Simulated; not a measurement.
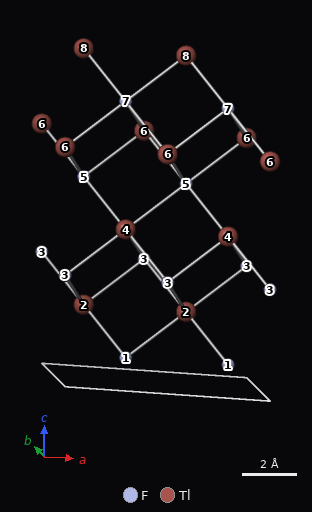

A slab of composition TlF (cut from the I4/mmm phase), before the relaxation. Style: ball-and-stick. Shown: the 2 × 1 repeat of the cell, outlined in the plane, without the vacuum, slightly off an axis.

Case: (1 0 1) slab, atoms relaxed. The slab is the (1 0 1) face of TlF.

Level of theory: DFT PBE, scalar-relativistic, plane waves, PAW.

The input:
```yaml
crystal:
  lattice:
    - [4.0211447196, 0.0, 0.0]
    - [-2.0105723598, 3.4839976374, 0.0]
    - [0.0, 0.0, 26.4939898505]
  atoms:
    - { symbol: F, position: [0.666515136, 0.3330302719, 0.2830830706] }
    - { symbol: Tl, position: [0.3330302719, 0.6660605439, 0.3450593362] }
    - { symbol: F, position: [0.9995454079, 0.9990908158, 0.4070356017] }
    - { symbol: Tl, position: [0.6660605439, 0.3321210877, 0.4690118672] }
    - { symbol: F, position: [0.3325756798, 0.6651513597, 0.5309881328] }
    - { symbol: Tl, position: [0.9990908158, 0.9981816316, 0.5929643983] }
    - { symbol: F, position: [0.6656059518, 0.3312119035, 0.6549406638] }
    - { symbol: Tl, position: [0.3321210877, 0.6642421754, 0.7169169294] }
basis:
  ecutwfc: 420
kpoints:
  mp_grid: { grid: [9, 9, 1] }
hamiltonian:
  xc: pbe
scf:
  occupations: { method: gaussian, width: 0.05 }
output:
  forces: true
  eigenvalues: true
relax:
  adjacent_minimum: "off"
  f_tol: 0.02
  max_steps: 60
efield:
  axis: 3
  dipole_correction: true
```

Predict the outcome.

Over 10 accepted moves (11 points after the start) the energy falls by 1.456 eV per cell of the calculation. Largest force component: 1.7 eV/Å at the start, 0.0046 eV/Å at the end. 1 step only repeated the SCF at the same geometry. The largest moves relative to the layer's centre, 1.35 Å, are those of Tl2 and F7. Tl2 goes along the normal (−c). By element the largest moves are Tl 1.35 Å, F 1.34 Å. The lattice vectors keep their values. Some distances before and after: Tl6–F7 2.843 → 3.776 Å, Tl4–F5 2.843 → 3.767 Å, Tl2–F3 2.845 → 3.762 Å, F1–Tl2 2.845 → 2.486 Å. The run may lie on a higher electronic state than the lowest, so the end point isn't shown to be the ground-state structure.

The end point in the same view:

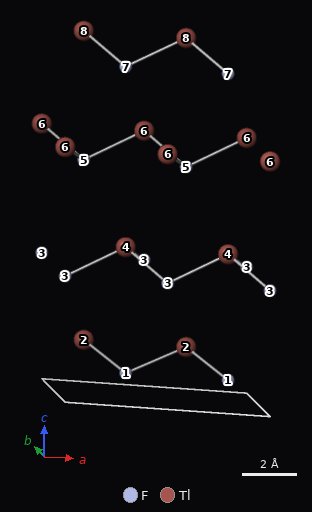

Cost: the PBE relaxation behind this (8 atoms in its input) took 10 min on one thread (processor not recorded). The program was a development build.
